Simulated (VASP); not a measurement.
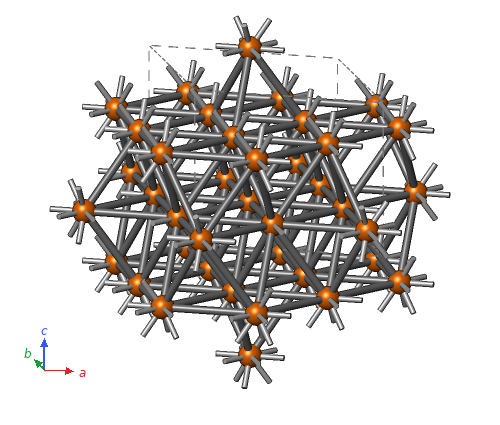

The picture shows a finite piece of the underlying net of a crystal structure, nodes on the atoms' positions. Nodes are coloured by topological kind. Short stubs are edges that leave the cut-out.

Question: Classify the net: periodicity, connectivity, name.

Answer: A uninodal 12-connected, three-periodic net. It is the hcp net, known from hexagonal close packing.

Question: Give point symbol and coordination sequence.

Answer: 3^24.4^33.5^9, sequence 12, 44, 96, 170, 264, 380.

Where the net comes from. The compound is Mg3Cd (space group P6_3/mmc, No. 194), taken as an entry of the Crystallography Open Database, as set up for an electronic-structure calculation. Bonds are taken as Cd–Mg below 3.6 Å and Mg–Mg below 3.6 Å; no other contact counts. Atoms with one bond or none are removed and atoms with two bonds are replaced by edges, until no such atom is left. Cd and Mg are 12-connected nodes.

The PBE single point behind this (8 atoms in its input) took 58 s (wall time) on one MPI rank of Intel Xeon 6975P-C (Granite Rapids). Command: `mpirun -np 1 vasp_std > vasp.out`. The host was shared with other jobs.
